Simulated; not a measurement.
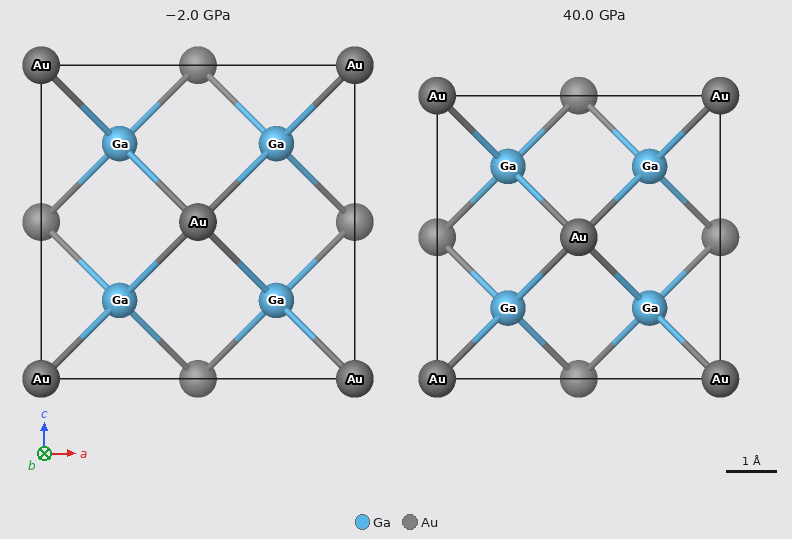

A crystal of Ga2Au (set up in Fm-3m), relaxed (cell and atoms) at several target pressures. The picture shows the first and the last member. A ball-and-stick model of the conventional cell (4 times the calculation's cell), seen along the b axis. Lengths and directions refer to the drawn axes.

Computed with an electronic-structure code: DFT PBE, scalar-relativistic, plane waves, PAW. (plane-wave cutoff 420 eV; k-point mesh 12 × 12 × 12; occupations gaussian; smearing width 0.1 eV; no spin polarisation; cell and atoms relaxed; force threshold 0.008 eV/Å)

```csv
pressure (GPa),volume (Å³/atom),a (Å)
−2.0,20.650,6.281
0.0,19.991,6.214
2.0,?,?
5.0,18.767,6.084
10.0,17.919,5.991
20.0,16.716,5.854
40.0,15.208,5.672
```

Question: Fill in the missing row.

Answer: Murnaghan's form V = V₀(1 + B′P/B₀)^(−1/B′), with V₀ = 19.991 Å³ from the row at zero pressure, fits the other rows with B₀ = 68.1 GPa and B′ = 5.06 (largest miss 0.018 Å³). At 2.0 GPa it gives 19.991 × (1 + 5.06 × 2.0/68.1)^(−1/5.06) = 19.451 Å³ per atom. The calculation gives 19.415 Å³/atom (a = 6.153 Å). The estimate is 0.036 Å³/atom too high. From the first member to the last: Au–Ga 2.720 → 2.456 Å.

The whole series:

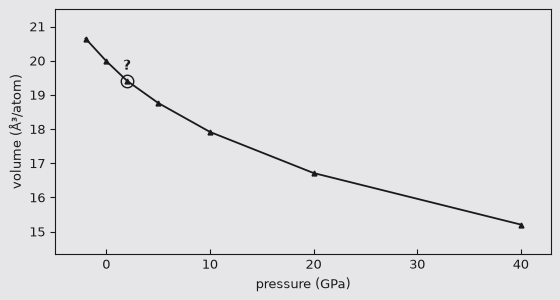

Cost: 7 of the runs behind this (inputs of 3 atoms) needed 10 to 20 s of wall time each (median 11 s), on one thread (processor not recorded). Among them: PBE cell relaxation, 20 s. The program was a development build.
